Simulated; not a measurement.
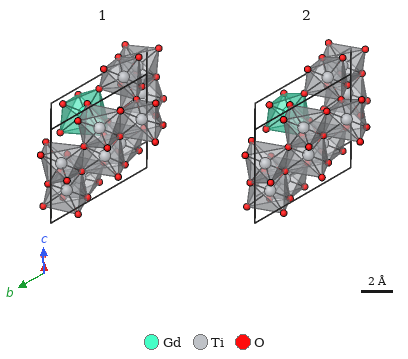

Two geometries of a defect cell of composition GdTi9O20, drawn at one scale. One is the start of a relaxation, the other its converged end. The picture is a polyhedral view of the cell of the calculation (origin shifted), seen from a free direction.

Computed with an electronic-structure code, DFT PBEsol, scalar-relativistic, plane waves, PAW. Settings: plane-wave cutoff 420 eV; k-point mesh 2 × 2 × 2; occupations gaussian; smearing width 0.02 eV; mesh shifted by (0.5, 0.5, 0.5); collinear spin; atoms relaxed in a fixed cell; force threshold 0.03 eV/Å; at most 40 steps.

### Which of the two is the end point?

Structure 1 is the relaxed one. After 9 accepted moves (11 points after the start) the energy has fallen by 2.844 eV per cell of the calculation. Largest force component: 5.5 eV/Å at the start, 0.0054 eV/Å at the end. The line search rejected the trial steps at points 3, 6 of the run, counted from 0. The largest moves, 0.32 Å, are those of O atoms. By element the largest moves are O 0.32 Å, Ti 0.09 Å. Gd stays in place. The lattice vectors keep their values. Among the contacts that change: Gd–O 1.983 → 2.235 Å, Gd–O 1.928 → 2.126 Å, Ti–Ti 3.043 → 2.958 Å, Gd–Ti 3.043 → 3.116 Å. Bond angles that change, for instance: Ti–O–Ti 155.6° → 166.7°, Gd–O–Ti 155.6° → 145.4°, O–Ti–O 77.8° → 87.2°.

Limits of the set-up: the k-point mesh may be coarse for a cell with partly filled bands; the periodic images lie only 7.6 Å apart, so the values are limited by the cell's size.

Cost: the PBEsol relaxation behind this (30 atoms in its input) took 2.2 min (wall time) on 8 threads of Arm Neoverse V1, with a peak memory of 1.8 GiB. Command: `dft run input.yaml --threads 8 --pin off --max-ram 16384MiB --backend cpu --events-out ev --progress --plain --runs-dir out`. The host was shared with other jobs. The program was a development build.
